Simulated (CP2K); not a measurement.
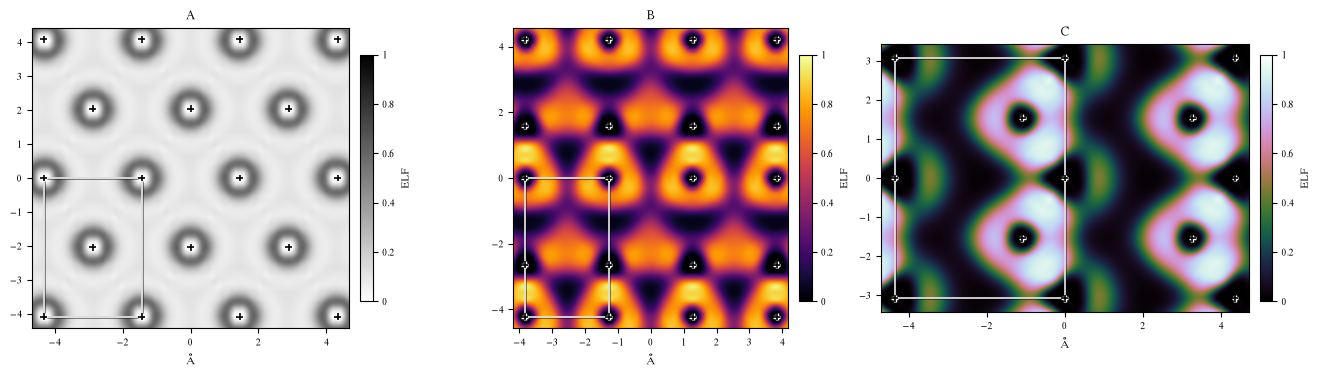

The ELF of 3 systems, each on a plane through atoms (crosses mark nuclei in the plane).

The calculation used Kohn-Sham DFT of a periodic cell, PBEsol, GTH-PBE with UZH-TZVP basis in CP2K.

System 1: BN, the (010) plane of the conventional cell. Space group P6₃mc; a cell that goes back to a database of computed crystals (as listed there, or changed since), not necessarily the ambient phase; computed pressure about −2 GPa in this cell.

```xyz
4
Lattice="2.5539 0.0000 0.0000 -1.2770 2.2118 0.0000 0.0000 0.0000 4.2269" Properties=species:S:1:pos:R:3 pbc="T T T"
N     0.0000    1.4745    0.5295
N     1.2770    0.7373    2.6430
B     0.0000    1.4745    2.1122
B     1.2770    0.7373    4.2257
```

System 2: Fe, the (11̄0) plane of the conventional cell. Space group Im-3m; computed pressure about −12 GPa in this cell; spin-polarised.

System 3: SiC, the (101̄) plane of the conventional cell. Space group F-43m.

> Match each panel to its system.

Panel A is system 2, Fe: the plane holds Fe. Fe–Fe (2.50 Å): the ELF is about 0.10 at the midpoint. Panel B is system 1, BN: the plane holds N and B. B–N (1.58 Å): the ELF peaks at about 0.95 between the atoms; a polar covalent bond. Panel C is system 3, SiC: the plane holds Si and C. Si–C (1.89 Å): the ELF peaks at about 0.95 between the atoms: a covalent bond.

Time and hardware: 3 timed runs behind this (PBEsol single point) took 31 s to 12 min of wall time each, on 1 to 4 threads or MPI ranks of Arm Neoverse N1 or Arm Neoverse V1. Launch command of the longest: `OMP_NUM_THREADS=1 cp2k.psmp -i fe_scf.inp -o fe_scf.out`. The hosts were shared with other jobs, which can slow a run.
